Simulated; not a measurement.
Ti3C2: several calculations on one system

## 1. Relaxation

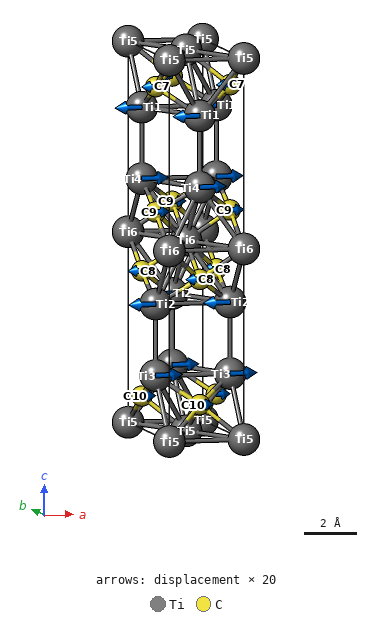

A relaxation of crystalline Ti₃C₂ (set up in C2/c). The starting structure is drawn; blue arrows show the displacements, 20 times their true length.

Style: ball-and-stick. Shown: the conventional cell (2 times the calculation's cell), slightly off an axis. Lengths and directions refer to the drawn axes.

Case: shear of c along a, cell held, atoms relaxed: +2.0 %.

Level of theory: DFT PBEsol, scalar-relativistic, plane waves, PAW.

The input:
```yaml
crystal:
  lattice:
    - [3.0420899207, 0.0, 0.0]
    - [-1.5210449603, 2.6345271519, 0.0]
    - [0.2996929879, 0.0, 14.984649396]
  atoms:
    - { symbol: Ti, position: [0.3333333333, 0.6666666667, 0.8437914613] }
    - { symbol: Ti, position: [0.6666666667, 0.3333333333, 0.3437914613] }
    - { symbol: Ti, position: [0.6666666667, 0.3333333333, 0.1562085387] }
    - { symbol: Ti, position: [0.3333333333, 0.6666666667, 0.6562085387] }
    - { symbol: Ti, position: [0.0, 0.0, 0.0] }
    - { symbol: Ti, position: [0.0, 0.0, 0.5] }
    - { symbol: C, position: [0.6666666667, 0.3333333333, 0.9143810529] }
    - { symbol: C, position: [0.3333333333, 0.6666666667, 0.4143810529] }
    - { symbol: C, position: [0.6666666667, 0.3333333333, 0.5856189471] }
    - { symbol: C, position: [0.3333333333, 0.6666666667, 0.0856189471] }
basis:
  ecutwfc: 420
kpoints:
  mp_grid: { grid: [12, 12, 4] }
hamiltonian:
  xc: pbesol
scf:
  occupations: { method: gaussian, width: 0.1 }
output:
  forces: true
  stress: true
  eigenvalues: true
relax:
  adjacent_minimum: "off"
  f_tol: 0.008
  max_steps: 40
```

Launched with:
```bash
dft run input.yaml --threads 2 --pin off --max-ram 5120MiB --backend cpu --events-out ev --progress --plain --runs-dir out
```

### Which element moves most?

Titanium: up to 0.056 Å, against 0.030 Å for carbon.

### What happened in the run?

The largest moves, 0.056 Å, are those of Ti1, Ti2, Ti3 and Ti4. Ti2 goes along −a. Largest moves by element: Ti 0.056 Å, C 0.030 Å. The cell stays as it was. Near-neighbour distances that change, for instance: Ti1–Ti5 2.902 → 2.932 Å, Ti1–Ti5 (another image) 2.951 → 2.922 Å, Ti5–C10 2.157 → 2.178 Å, Ti5–C10 (another image) 2.193 → 2.172 Å. The space group stays C2/c (No. 15). After 3 geometry steps the energy has fallen by 2.9 meV per atom. The largest force component goes from 0.27 to 0.0028 eV/Å.

## 2. Relaxation

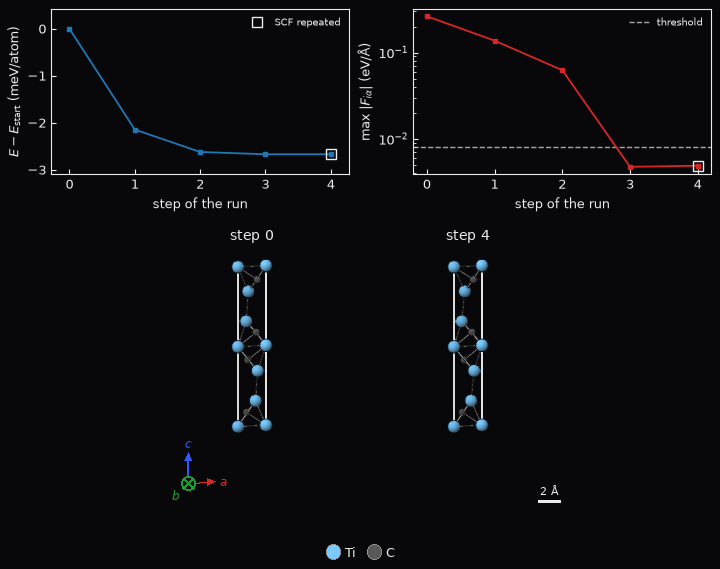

First and last geometry of a relaxation of a crystal of Ti₃C₂ (set up in C2/c), with the history of the run. Style: ball-and-stick. Shown: the cell of the calculation, along the b axis.

Case: shear of c along a, cell held, atoms relaxed: +6.0 %.

Level of theory: DFT PBEsol, scalar-relativistic, plane waves, PAW.

Input
```yaml
crystal:
  lattice:
    - [3.0420899207, 0.0, 0.0]
    - [-1.5210449603, 2.6345271519, 0.0]
    - [0.8990789638, 0.0, 14.984649396]
  atoms:
    - { symbol: Ti, position: [0.3699695349, 0.6666209221, 0.8435807568] }
    - { symbol: Ti, position: [0.7033486128, 0.3333790779, 0.3435807568] }
    - { symbol: Ti, position: [0.6300304651, 0.3333790779, 0.1564192432] }
    - { symbol: Ti, position: [0.2966513872, 0.6666209221, 0.6564192432] }
    - { symbol: Ti, position: [0.0, 0.0, 0.0] }
    - { symbol: Ti, position: [0.0, 0.0, 0.5] }
    - { symbol: C, position: [0.6861705853, 0.3334748394, 0.9142983503] }
    - { symbol: C, position: [0.3526957459, 0.6665251606, 0.4142983503] }
    - { symbol: C, position: [0.6473042541, 0.3334748394, 0.5857016497] }
    - { symbol: C, position: [0.3138294147, 0.6665251606, 0.0857016497] }
basis:
  ecutwfc: 420
kpoints:
  mp_grid: { grid: [12, 12, 4] }
hamiltonian:
  xc: pbesol
scf:
  occupations: { method: gaussian, width: 0.1 }
output:
  forces: true
  stress: true
  eigenvalues: true
  write_density: true
  write_potential: true
  elf: true
  volumetric_format: npy
relax:
  adjacent_minimum: "off"
  f_tol: 0.008
  max_steps: 40
```

Run as
```bash
dft run input.yaml --threads 2 --pin off --max-ram 5120MiB --backend cpu --events-out ev --progress --plain --runs-dir out
```

**Did the run converge, and what did it change?**

It converged. The largest moves, 0.053 Å, are those of Ti1, Ti2, Ti3 and Ti4. Ti4 goes along −a. Largest moves by element: Ti 0.053 Å, C 0.028 Å. The cell stays as it was. Near-neighbour distances that change, for instance: Ti1–Ti5 2.914 → 2.944 Å, Ti1–Ti5 (another image) 2.944 → 2.919 Å, Ti5–C10 2.163 → 2.184 Å, Ti1–C7 2.043 → 2.062 Å. The space group stays C2/c (No. 15). The energy falls by 2.7 meV per atom in 3 accepted moves (4 points after the start). The largest force component goes from 0.26 to 0.0049 eV/Å. 1 step only repeated the SCF at the same geometry.

```csv
step,"E − E(0), meV/atom","largest force component, eV/Å",note
0,0.00,0.2630,
1,-2.14,0.1373,
2,-2.62,0.0624,
3,-2.67,0.0047,
4,-2.67,0.0049,"same geometry, SCF repeated"
```

## 3. Series

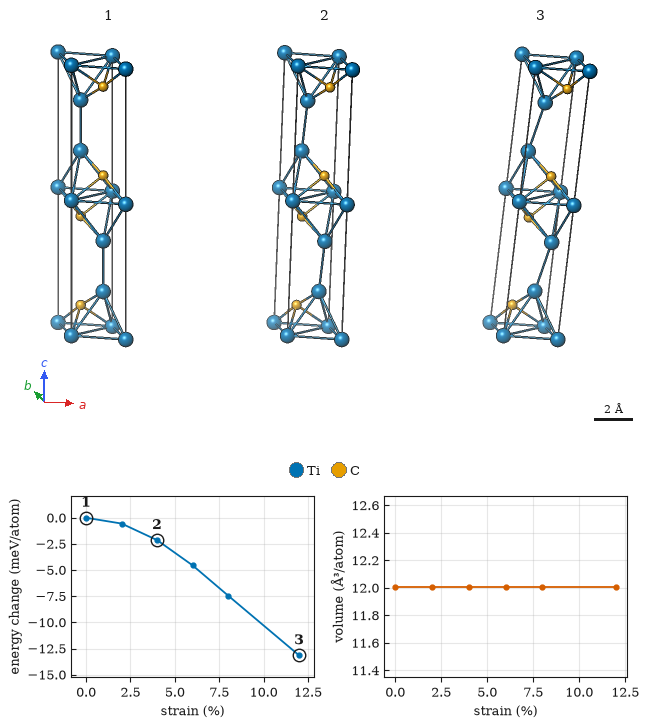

Members of a series of calculations on a crystal of Ti3C2 (set up in P6_3/mmc), marked on the first curve. Style: ball-and-stick. Shown: the cell of the calculation, slightly off an axis.

Theory: DFT PBEsol, scalar-relativistic, plane waves, PAW. Set-up: plane-wave cutoff 420 eV; k-point mesh 12 × 12 × 4; occupations gaussian; smearing width 0.1 eV; no spin polarisation.

> Which kind of strain is it, and how does the structure respond?

Shear of c along a, cell held, atoms relaxed. 1 (strain 0.0 %): energy change 0.0 meV/atom, volume 12.01 Å³ per atom. 2 (strain 4.0 %): energy change −2.1 meV/atom, volume 12.01 Å³ per atom. 3 (strain 12.0 %): energy change −13.2 meV/atom, volume 12.01 Å³ per atom. The rest compares 1 with 3. The drawn cell changes at constant volume: a = b unchanged at 3.042 Å, c 14.985 → 15.092 Å (+0.7 %), α 90.0° → 93.4°, β 90.0° → 83.2°. Among the bonded contacts that change: Ti–Ti 2.811 → 2.927 Å, Ti–Ti 2.926 → 2.931 to 2.957 Å, C–Ti 2.050 → 2.044 to 2.067 Å.

Wall-clock times with 10 atoms in the input, where recorded: PBEsol single point, 5.8 s on 2 threads of Intel Xeon 6975P-C (Granite Rapids); PBEsol relaxation (5 runs), 2 to 2.6 min each on 2 threads of AMD EPYC 7R43 (Zen 3). Each time covers all that its run computed. The hosts were shared, so the times are rough. The program was a development build.
